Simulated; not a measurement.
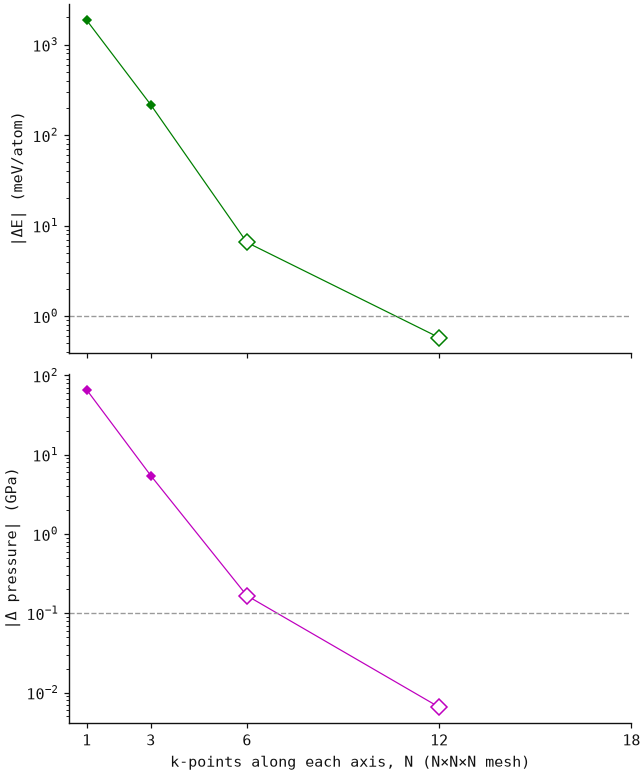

Convergence test: the k-point mesh is varied and all else is held.
Mo₂N (R-3m, 3 atoms in the cell); the program, DFT r2SCAN, scalar-relativistic, plane waves, PAW; cutoff 500 eV, Gaussian smearing of 0.1 eV.
ΔE is the free energy less its value at the densest setting, 18×18×18.
Dashed lines or grey bands mark the tolerance: 1 meV/atom and 0.1 GPa.
On logarithmic panels, open markers lie below the reference value and filled ones above.

Question: From which setting is the free energy converged to 1 meV/atom?

Answer: The free energy is within 1 meV/atom of the densest setting's value from 12×12×12 on. That rests on a single mesh and may be a chance crossing. It is off by 1900 meV/atom at 1×1×1, 220 meV/atom at 3×3×3 and 6.5 meV/atom at 6×6×6. The system is metallic at this level, and the Fermi surface makes the k-point sum converge slowly and unevenly.

Question: And the pressure, to 0.1 GPa?

Answer: The pressure is within 0.1 GPa of the densest setting's value from 12×12×12 on. It is off by 66 GPa at 1×1×1, 5.5 GPa at 3×3×3 and 0.17 GPa at 6×6×6.

Run times: 5 timed runs behind this (r2SCAN single point; inputs of 3 atoms) took 1.6 s to 1.8 min of wall time each (median 2.4 s), on one thread of Intel Xeon 6975P-C (Granite Rapids) or Intel Xeon at 2.5 GHz (Skylake/Cascade Lake). The hosts were shared with other jobs. The program was a development build.
